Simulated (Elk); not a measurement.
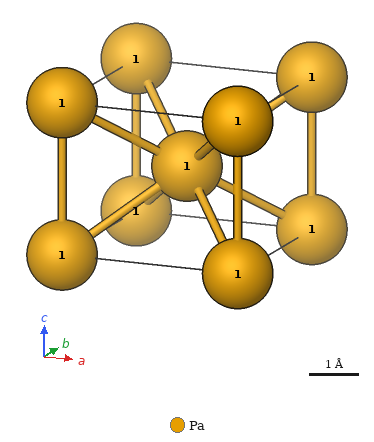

Fig. 1: The structure (ball-and-stick view of the cell 2 times as large as that of the calculation, set on its symmetry axes, seen slightly off an axis; atoms are numbered from 1 in the order of the input). Near neighbours in the crystal (not all of them lie inside the picture): Pa has 10 Pa at 3.21 to 3.24 Å.

Pa: single-point calculation

- system: Pa (I4/mmm, 1 atom in the cell)
- method: DFT, LDA (Perdew-Wang), all-electron APW+lo, Dirac cores, scalar-relativistic bands; ground state, no spin polarisation (Elk 11.2.3 (patched build))

The structure derives from an entry of the Crystallography Open Database.

**Standard output**
```
┌─────────────────────────────────┐
│ Elk code version 11.2.3 started │
└─────────────────────────────────┘

┌──────────────────┐
│ Current task : 0 │
└──────────────────┘

Warning(gndstate): core states of species 1 leak from the muffin-tin :   0.7278431577E-03

┌──────────────────┐
│ Elk code stopped │
└──────────────────┘
```

**INFO.OUT (set-up, first and last loops)**
```
┌─────────────────────────┐
│ Elk code version 11.2.3 │
└─────────────────────────┘

All units are atomic (Hartree, Bohr, etc.)

┌─────────────────────────────────────────────────┐
│ Ground-state run starting from atomic densities │
└─────────────────────────────────────────────────┘

Lattice vectors :
  -3.708587520       3.708587520       3.059466596
   3.708587520      -3.708587520       3.059466596
   3.708587520       3.708587520      -3.059466596

Reciprocal lattice vectors :
  0.4015110068E-17  0.8471129876       1.026843260
  0.8471129876      0.4015110068E-17   1.026843260
  0.8471129876      0.8471129876      0.2586976201E-16

Unit cell volume      :    168.3149809
Brillouin zone volume :    1.473726297

Muffin-tin inner radius fraction :   0.1000000000E-01

Nuclei treated as point charges

Species : 1 (Pa)
 parameters loaded from : Pa.in
 name : protactinium
 nuclear charge    :   -91.00000000
 electronic charge :    91.00000000
 atomic mass :    421152.6456
 muffin-tin radius :    2.800000000
 number of radial points in muffin-tin :   1197
 inner part over the whole radius :   0.9942970284E-02
 number on inner part of muffin-tin    :    869
 approximate nuclear radius :   0.1087793365E-03
 number of mesh points to nuclear radius :    475
 atomic positions (lattice), magnetic fields (Cartesian) :
  1 :   0.00000000  0.00000000  0.00000000    0.00000000  0.00000000  0.00000000

Total number of atoms per unit cell :    1
Total muffin-tin volume :    91.95232258
 ratio of muffin-tin to unit cell volume :   0.5463109826

Spin treatment :
 spin-unpolarised

Number of Bravais lattice symmetries :   16
Number of crystal symmetries         :   16
Crystal has inversion symmetry
Real symmetric eigensolver will be used

k-point grid :     12    12    12
k-point offset :    0.000000000       0.000000000       0.000000000
k-point set is reduced with full crystal symmetry group
Total number of k-points :      163

Muffin-tin radius times maximum |G+k| :    7.500000000
 using average radius
Maximum |G+k| for APW functions       :    2.678571429
Maximum (1/2)|G+k|²                   :    3.587372449
Maximum |G| for potential and density :    14.00000000
Constant for pseudocharge density :   10
 order of it for each species :   17
 order of it for pair densities of each species (exact exchange by exxq0 0: 18) :   11
Radial integration step length :    4

G-vector grid sizes :     28    28    28
Number of G-vectors :     7793

Maximum angular momentum used for
 APW functions            :    9
 outer part of muffin-tin :    7
 inner part of muffin-tin :    2

Total nuclear charge    :   -91.00000000
Total core charge       :    78.00000000
Total valence charge    :    13.00000000
Total excess charge     :    0.000000000
Total electronic charge :    91.00000000

Effective Wigner radius, rₛ :   0.7614900917

Number of empty states         :      5
Total number of valence states :     12
Total number of core states    :     78

Third-order local-orbitals added for an l without core states : T
Total number of local-orbitals :     20

Exchange-correlation functional :      3     0     0
 Perdew-Wang/Ceperley-Alder, Phys. Rev. B 45, 13244 (1992)
 gradient requirement :    0
 local density approximation (LDA)

Smearing type :    3
 Fermi-Dirac
Smearing width :   0.1000000000E-02
Effective electronic temperature (K) :    315.7750248

Mixing type :    3
 Broyden mixing, J. Phys. A: Math. Gen. 17, L317 (1984)

Kohn-Sham potential initialised from atomic data

┌──────────────────────────────┐
│ Self-consistent loop started │
└──────────────────────────────┘

┌─────────────────┐
│ Loop number : 1 │
└─────────────────┘

Energies :
 Fermi                       :     0.37680641175072
 sum of occupied eigenvalues :     -17178.267547493
 electron kinetic            :      33262.792398148
 core electron kinetic       :      33186.051380018
 Coulomb                     :     -60096.802629296
 Coulomb potential           :     -49870.332858877
 nuclear-nuclear             :     -2162.8434198982
 electron-nuclear            :     -66036.988551123
 Hartree                     :      8103.0293417254
 Madelung                    :     -35161.636199858
 xc potential                :     -570.72708676392
 exchange                    :     -445.04482827041
 correlation                 :     -9.6491739863327
 electron entropic           :    -0.11463689123581E-03
 total energy                :     -27288.704348042

Charges :
 core                        :    78.00000000
 valence                     :    13.00000000
 interstitial                :    2.808410720
 muffin-tins (core leakage)
  species : 1 (Pa)
   atom 1                    :    88.19158928     (  0.9665305682E-03)
 total in muffin-tins        :    88.19158928
 total calculated charge     :    90.99935041
 total charge                :    91.00000000
 error                       :   0.6495868038E-03

[... loops left out ...]

┌──────────────────┐
│ Loop number : 16 │
└──────────────────┘

Energies :
 Fermi                       :     0.53072181127156
 sum of occupied eigenvalues :     -17178.625165123
 electron kinetic            :      33277.847368470
 core electron kinetic       :      33191.241457575
 Coulomb                     :     -60110.795331346
 Coulomb potential           :     -49851.633666475
 nuclear-nuclear             :     -2162.8434198982
 electron-nuclear            :     -66085.146676702
 Hartree                     :      8137.1947652547
 Madelung                    :     -35184.978498108
 xc potential                :     -604.83886711803
 exchange                    :     -445.75271717077
 correlation                 :     -9.6686485991414
 electron entropic           :    -0.31606751347264E-03
 total energy                :     -27288.369644713

Charges :
 core                        :    78.00000000
 valence                     :    13.00000000
 interstitial                :    2.376741729
 muffin-tins (core leakage)
  species : 1 (Pa)
   atom 1                    :    88.62325827     (  0.7278431577E-03)
 total in muffin-tins        :    88.62325827
 total calculated charge     :    90.99949635
 total charge                :    91.00000000
 error                       :   0.5036484591E-03

┌──────────────────────────────┐
│ Self-consistent loop stopped │
└──────────────────────────────┘

Warning : core states of species 1 leak from the muffin-tin :   0.7278431577E-03

Wrote STATE.OUT
```

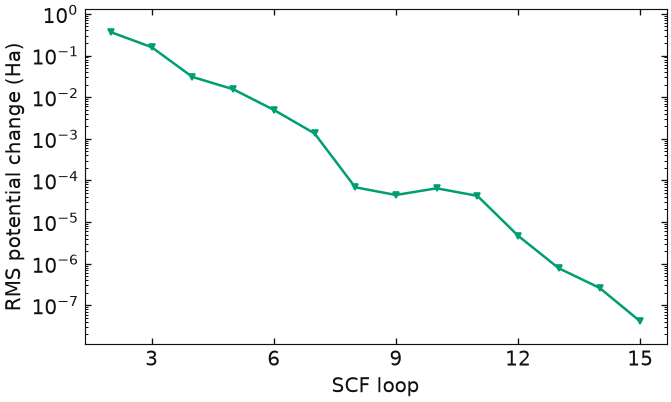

Fig. 2: Convergence of the self-consistent field: RMS potential change against the SCF loop. The residual falls almost steadily, with no more than small rises.

The run was set up as follows.

**Input (elk.in)**
```
tasks
  0

xctype
  3

rgkmax
  7.5

gmaxvr
  14.0

lmaxapw
  9

lmaxo
  7

lmaxi
  2

nrmtscf
  1.5

lradstp
  4

nempty
  5

epspot
  1e-06

epsengy
  0.0001

maxscl
  150

swidth
  0.001

sppath
  './'

avec
  -3.70858751958 3.70858751958 3.05946659577
  3.70858751958 -3.70858751958 3.05946659577
  3.70858751958 3.70858751958 -3.05946659577

atoms
  1
  'Pa.in'
  1
  0.000000000000 0.000000000000 0.000000000000   0.000 0.000 0.000

ngridk
  12 12 12
```

Command:
```bash
OMP_NUM_THREADS=1 elk
```

**Key numbers**

- outcome: converged
- space group (tolerance 0.01 Å): I4/mmm (139)
- total energy: −27288.369645 hartree
- Fermi energy: 0.530722 hartree
- hardware: 1 thread of Intel Xeon (Granite Rapids), 64 GiB of memory available, shared host
- wall time: 9.5 s
- peak memory: 0.05 GiB

Warnings of the run: core states of species 1 leak from the muffin-tin. Spin–orbit coupling is left out, which matters for Pa.
